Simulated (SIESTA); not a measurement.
**Zn2SeS: 7 runs along one coordinate**

System: Zn2SeS (4 atoms in the cell).
Method: Kohn-Sham DFT of a periodic cell, PBEsol, PseudoDojo 0.4 standard, converted to PSML, no spin polarisation (SIESTA 5.4.2).

The 7 runs differ only in the geometry, by an even scaling of the cell at fixed fractional positions. The structure derives from a Materials Project entry.

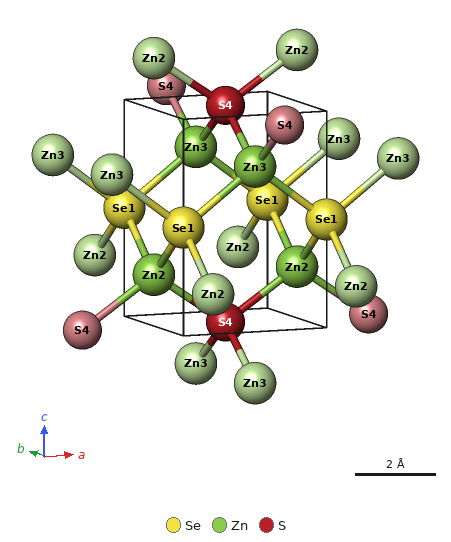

Figure 1. The structure of run 4 (ball-and-stick view of the cell of the calculation, seen slightly off an axis; neighbours outside the cell are drawn fainter; atoms are numbered from 1 in the order of the input).

## Input of run 4
```
SystemName                      Zn2SeS
SystemLabel                     Zn2SeS
NumberOfSpecies                 3
NumberOfAtoms                   4
%block ChemicalSpeciesLabel
  1  34 Se
  2  30 Zn
  3  16 S
%endblock ChemicalSpeciesLabel

LatticeConstant                 1.0 Ang
%block LatticeVectors
     3.9092870600     0.0000000000     0.0000000000
     0.0000000000     3.9092870600     0.0000000000
     0.0000000000     0.0000000000     5.5221151400
%endblock LatticeVectors
AtomicCoordinatesFormat         Fractional
%block AtomicCoordinatesAndAtomicSpecies
     0.0000000000     0.0000000000     0.5000000000  1  Se
     0.0000000000     0.5000000000     0.2369363700  2  Zn
     0.5000000000     0.0000000000     0.7630636300  2  Zn
     0.5000000000     0.5000000000     0.0000000000  3  S
%endblock AtomicCoordinatesAndAtomicSpecies

%block kgrid.MonkhorstPack
    7   0   0  0.0
    0   7   0  0.0
    0   0   5  0.0
%endblock kgrid.MonkhorstPack
XC.Functional                   GGA
XC.Authors                      PBEsol
PAO.BasisSize                   DZP
PAO.EnergyShift                 0.003 Ry
Mesh.Cutoff                     800 Ry
OccupationFunction              FD
ElectronicTemperature           0.05 eV
MaxSCFIterations                120
SCF.MustConverge                false
SCF.Mixer.Method                Pulay
SCF.Mixer.Weight                0.25
SCF.Mixer.History               8
SCF.DM.Tolerance                5.0e-05
SCF.H.Tolerance                 1.0e-03 eV
WriteForces                     true
Charge.Mulliken                 end
Charge.Hirshfeld                end
Charge.Voronoi                  end
SaveRho                         true
SaveElectrostaticPotential      true
%block PAO.Basis
  Se 4
  n=4 0 2
    5.129 0.000
  n=4 1 2
    6.708 0.000
  n=3 2 2
    2.662 0.000
  n=4 2 1
    6.708
  Zn 5
  n=3 0 2
    2.276 0.000
  n=4 0 2
    6.317 0.000
  n=3 1 2
    2.537 0.000
  n=4 1 1
    6.317
  n=3 2 2
    4.164 0.000
%endblock PAO.Basis
```

Command:
```bash
siesta Zn2SeS.fdf > Zn2SeS.out 2>&1
```

Run 2 has the same physical settings and fractional positions; its lattice vectors (Å) are:
```
   3.856452    0.000000    0.000000
   0.000000    3.856452    0.000000
   0.000000    0.000000    5.447483
```

## Results, with one run withheld

```tsv
run	volume per atom (Å³)	free energy per atom, from the lowest run given (meV)	pressure (GPa)	gap on the mesh (eV)
1	19.832	15.06	4.60	2.17
2	20.254	?	?	?
3	20.676	0.64	0.98	1.95
4	21.098	0.00	−0.48	1.84
5	21.520	3.17	−1.91	1.74
6	21.942	9.86	−3.13	1.64
7	22.364	19.51	−4.16	1.54
```

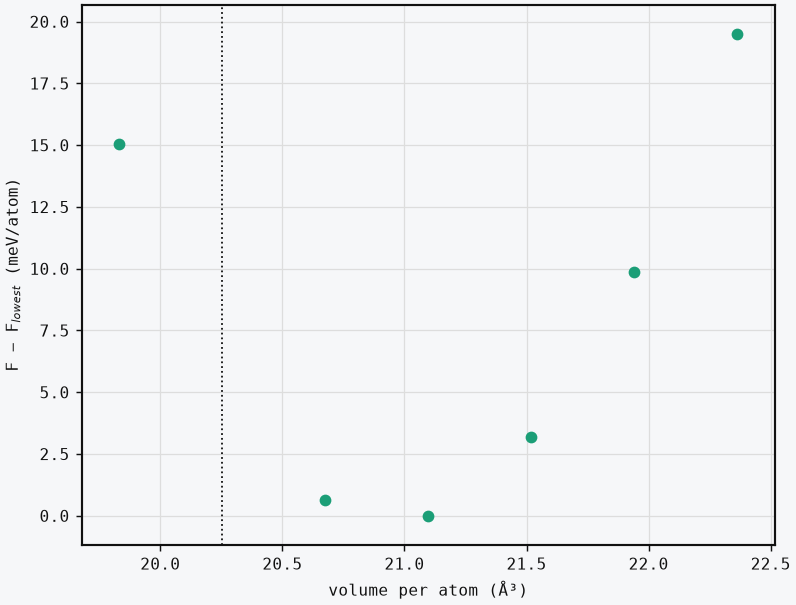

Figure 2. Free energy per atom of the runs given; the dotted line marks run 2.

Fit the runs given and predict run 2.

A cubic polynomial in V^(−2/3) (the Birch–Murnaghan form), fitted to the 6 runs given, misses them by at most 0.04 meV per atom. With x = V^(−2/3) − 0.13050 Å⁻², it reads F = 0.51179 − 1369.4 x + 6.3061e+05 x² + 6.9856e+05 x³ (meV per atom). At run 2 it gives 5.48 meV per atom, and the run itself gives 5.48. The slope of the fit gives a pressure −dF/dV of 2.71 GPa there, and the run prints 2.73 GPa. The fit has its minimum at 20.951 Å³ per atom, where V d²F/dV² gives 74.5 GPa. Cell shape and fractional positions are held, so this is the stiffness under even scaling; the relaxed bulk modulus wasn't computed. The gap on the mesh goes, without turning, from 2.17 eV in run 1 to 1.54 eV in run 7; run 2 has 2.06 eV. These are gaps of this functional on this mesh, which can miss the band edges; they aren't the measured gap.

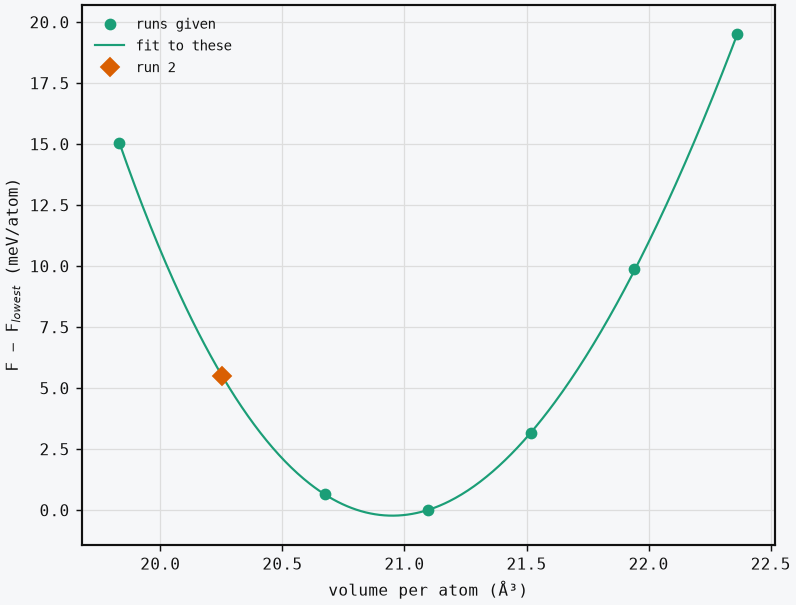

Figure 3. The fit and the withheld run.

## Some lines of the output (run 2)
```
[...]
outcell: Cell volume (Ang**3)        :     81.0162
stepf: Fermi-Dirac step function
siesta: Etot    =    -14942.853940
siesta: FreeEng =    -14942.853974
        iscf     Eharris(eV)        E_KS(eV)     FreeEng(eV)     dDmax    Ef(eV) dHmax(eV)
siesta: E_KS(eV) =           -14965.6082
siesta: E_KS - E_eggbox =    -14965.6082
siesta: Etot    =    -14965.608203
siesta: FreeEng =    -14965.608203
siesta:         Fermi =      -2.893177
siesta: Cell volume =         81.016190 Ang**3
    Orbital volume contribution        =           2.333594 eV
```

Notes: Points of doubt noted for this run: mulliken charges of long orbitals; valence orbitals made in semicore potential. With a small basis of atomic orbitals these values can differ much from converged plane-wave results.

Cost: 7 timed runs behind this (PBEsol single point; inputs of 4 atoms) took 42 to 46 s of wall time each (median 45 s), on one thread of Intel Xeon 6975P-C (Granite Rapids). The hosts were shared with other jobs.
